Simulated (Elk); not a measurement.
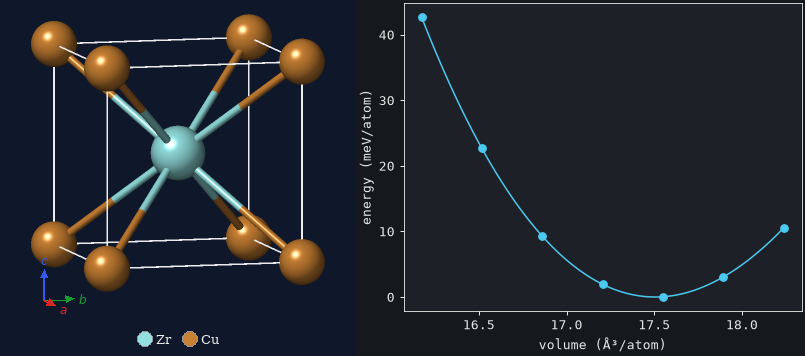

Computed with Elk 11.2.3 (patched build): all-electron LAPW DFT, no spin polarisation; energies at scaled volumes of the given cell, shape and fractions fixed, counted from the fit's minimum, third-order Birch-Murnaghan fit. Level: PBE.

- k mesh: 8×8×8
- occupations: Fermi–Dirac
- smearing width: 0.05 eV
- potentials: APW+lo converged
- program settings: rgkmax 10

Cell as given: a = 3.253 Å, b = 3.253 Å, c = 3.253 Å, α = 90.00°, β = 90.00°, γ = 90.00°; 2 atoms.

Energy against volume for ZrCu, space group Pm-3m (No. 221). The conventional cell is drawn beside the plot.

A third-order Birch–Murnaghan fit gives V0 = 17.50 Å³/atom, B0 = 118 GPa and B′ = 4.2. The energy is 42.70 meV/atom at volume 16.17 Å³/atom and 10.54 meV/atom at 18.24 Å³/atom; the lowest computed point is at volume 17.55 Å³/atom (0.06 meV/atom).

Run time: the PBE single point behind this (2 atoms in its input) took 3.6 min of wall time on 4 threads of Intel Xeon Platinum 8175M (Skylake/Cascade Lake). The command was `OMP_NUM_THREADS=4 elk`. The host was shared, so the time is rough.
